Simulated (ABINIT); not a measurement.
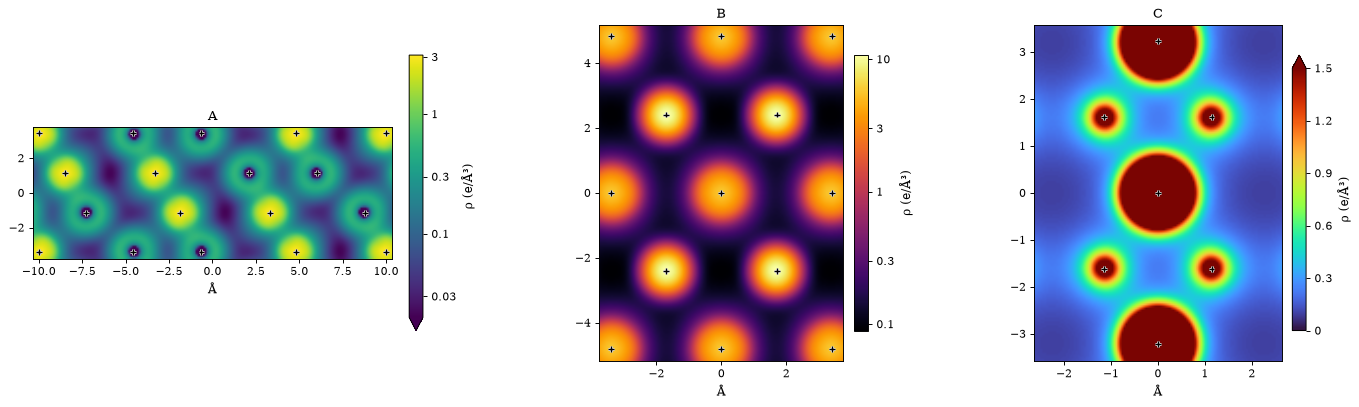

The valence pseudo-density of 3 systems, each on a plane through atoms (crosses mark nuclei in the plane).

These are results of Kohn-Sham DFT of a periodic cell, PBE, JTH PAW PBE v2.0 (ABINIT), not measurements.

System 1: TePt, the (110) plane of the conventional cell. Space group R-3m; not relaxed (largest force 0.6 eV/Å); computed pressure about 7 GPa in this cell.

```cif
data_structure
_symmetry_space_group_name_H-M 'P 1'
_symmetry_Int_Tables_number 1
_cell_length_a 3.9631
_cell_length_b 3.9631
_cell_length_c 19.9831
_cell_angle_alpha 90.000
_cell_angle_beta 90.000
_cell_angle_gamma 120.000
_cell_volume 271.81
loop_
_atom_site_label
_atom_site_type_symbol
_atom_site_fract_x
_atom_site_fract_y
_atom_site_fract_z
_atom_site_occupancy
Pt1 Pt 0.00000 0.00000 0.12967 1
Pt2 Pt 0.66667 0.33333 0.46300 1
Pt3 Pt 0.33333 0.66667 0.79633 1
Pt4 Pt 0.66667 0.33333 0.20367 1
Pt5 Pt 0.33333 0.66667 0.53700 1
Pt6 Pt 0.00000 0.00000 0.87033 1
Te1 Te 0.33333 0.66667 0.06867 1
Te2 Te 0.00000 0.00000 0.40200 1
Te3 Te 0.66667 0.33333 0.73533 1
Te4 Te 0.33333 0.66667 0.26467 1
Te5 Te 0.00000 0.00000 0.59800 1
Te6 Te 0.66667 0.33333 0.93133 1
```

System 2: NbH$_{2}$, the (101) plane of the conventional cell. Space group Fm-3m.

```
CELL_PARAMETERS angstrom
4.56300 0.00000 0.00000
0.00000 4.56300 0.00000
0.00000 0.00000 4.56300
ATOMIC_POSITIONS crystal
Nb 0.00000 0.00000 0.00000
Nb 0.50000 0.50000 0.00000
Nb 0.50000 0.00000 0.50000
Nb 0.00000 0.50000 0.50000
H 0.75000 0.25000 0.25000
H 0.25000 0.75000 0.25000
H 0.25000 0.25000 0.75000
H 0.75000 0.75000 0.75000
H 0.25000 0.25000 0.25000
H 0.75000 0.75000 0.25000
H 0.75000 0.25000 0.75000
H 0.25000 0.75000 0.75000
```

System 3: ScAg, the (011̄) plane of the conventional cell. Space group Pm-3m.

> Match each panel to its system.

Panel A is system 1, TePt: the plane holds Pt and Te. Te–Pt (2.59 Å): ρ is about 0.53 e/Å³ halfway. Panel B is system 3, ScAg: the plane holds Ag and Sc. Sc–Ag (2.95 Å): ρ is about 0.19 e/Å³ halfway. Panel C is system 2, NbH$_{2}$: the plane holds Nb and H. Nb–H (1.98 Å): ρ at the midpoint is about 0.65 e/Å³.

Time and hardware: 3 timed runs behind this (PBE single point; inputs of 2 to 4 atoms) took 20 s to 2.4 min of wall time each, on one thread of Arm Neoverse V1 or Arm Neoverse V2. Launch command: `abinit run.abi > log 2>&1`. The hosts were shared with other jobs.
